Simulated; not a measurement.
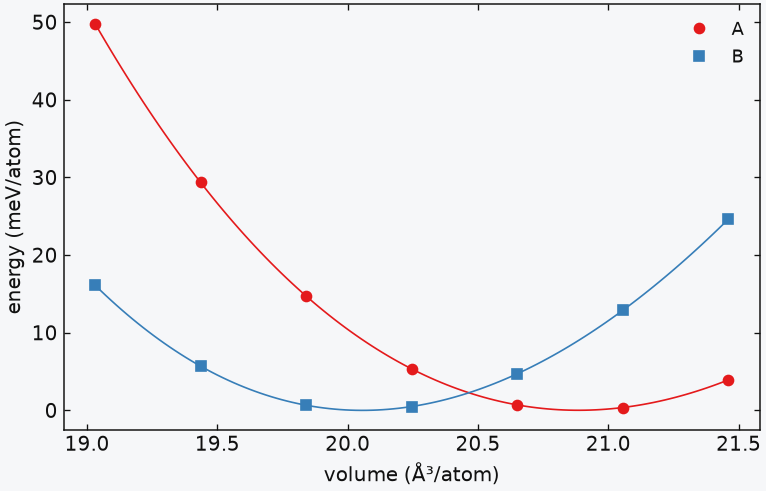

The figure compares two calculations of the energy against volume, each curve from its own zero. The first is for AlP, space group F-43m (No. 216).

The cell holds 2 atoms.

Computed with an electronic-structure code: plane-wave DFT, no spin polarisation; energies at scaled volumes of the given cell, shape and fractions fixed, counted from the fit's minimum, third-order Birch-Murnaghan fit. Level: PBE.

- k mesh: 8×8×8
- occupations: Fermi–Dirac
- smearing width: 0.05 eV
- potentials: built-in PAW
- wave cutoff: 420 eV
- density cutoff: 1680 eV

In the second, the level changes from PBE to LDA.

Which of A and B is the second calculation, and what did the change do?

Answer. B. The equilibrium volume falls from 20.89 to 20.06 Å³/atom (−4.0 %) and the bulk modulus rises from 82.7 to 90.1 GPa (+8.9 %). As usual, the local density approximation binds more tightly than this gradient-corrected functional.

V0 and the bulk modulus come from third-order Birch–Murnaghan fits.

Timing: 16 timed runs behind this (inputs of 2 atoms) took 0.84 to 6.6 s of wall time each (median 0.89 s), on one thread of Intel Xeon at 2.3 GHz. The hosts were shared, so the times are rough. The program was a development build.
